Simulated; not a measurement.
The coordinates of a crystal:

```cif
data_structure
_symmetry_space_group_name_H-M 'P 1'
_symmetry_Int_Tables_number 1
_cell_length_a 3.9144
_cell_length_b 3.9144
_cell_length_c 3.9144
_cell_angle_alpha 90.000
_cell_angle_beta 90.000
_cell_angle_gamma 90.000
_cell_volume 59.98
loop_
_atom_site_label
_atom_site_type_symbol
_atom_site_fract_x
_atom_site_fract_y
_atom_site_fract_z
_atom_site_occupancy
Sn1 Sn 0.00000 0.00000 0.00000 1
Pd1 Pd 0.50000 0.50000 0.00000 1
Pd2 Pd 0.00000 0.50000 0.50000 1
Pd3 Pd 0.50000 0.00000 0.50000 1
```

> Work out the structure from the coordinates.

The structure is one of SnPd3. It belongs to space group Pm-3m (No. 221) and has a primitive cubic lattice. In terms of structure types, this is Cu₃Au (L1₂) type. The cell has 4 atoms, namely 1 Sn, 3 Pd. The Sn atoms are each bonded to twelve Pd in a cuboctahedral arrangement at 2.77 Å. Each Pd atom is coordinated by eight Pd and four Sn in a cuboctahedral arrangement (2.77 Å to Pd, 2.77 Å to Sn). The bonds build a three-dimensional framework.

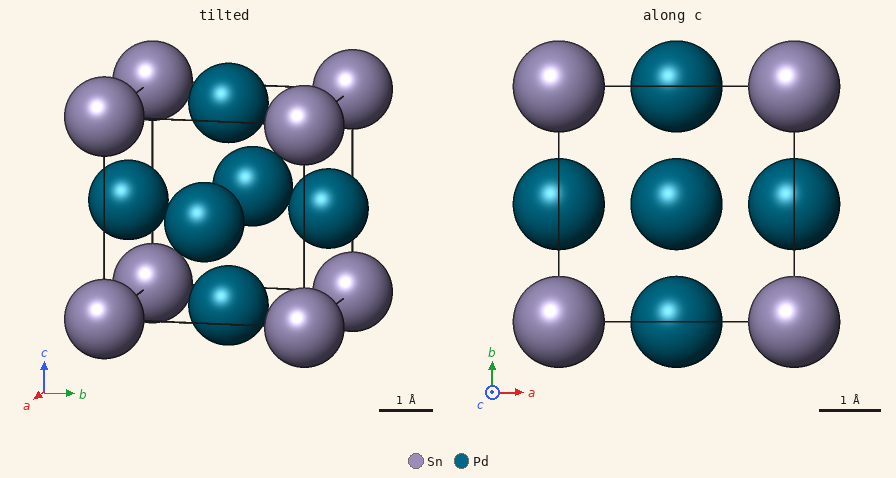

Shown here is a spheres-only view of the crystal, taken slightly off an axis and along the c axis. Thin lines show the conventional unit cell, with boundary atoms drawn in all their periodic places.

Starting structure: a structure based on an entry of the Crystallography Open Database. The cell was then strained or its atoms displaced on purpose. A calculation with the program used it as input.

At this level of theory the cell isn't at rest (compressed, at 18 GPa), so its distances can differ from those at equilibrium, the more so the softer the solid.

The PBE single point behind this (4 atoms in its input) took 7.8 s of wall time on one thread of Arm Neoverse V2. Launch command: `dft run input.yaml --threads 1 --pin off --max-ram 2560MiB --backend cpu --events-out ev --progress --plain --runs-dir out`. The host was shared, and the program was a development build.
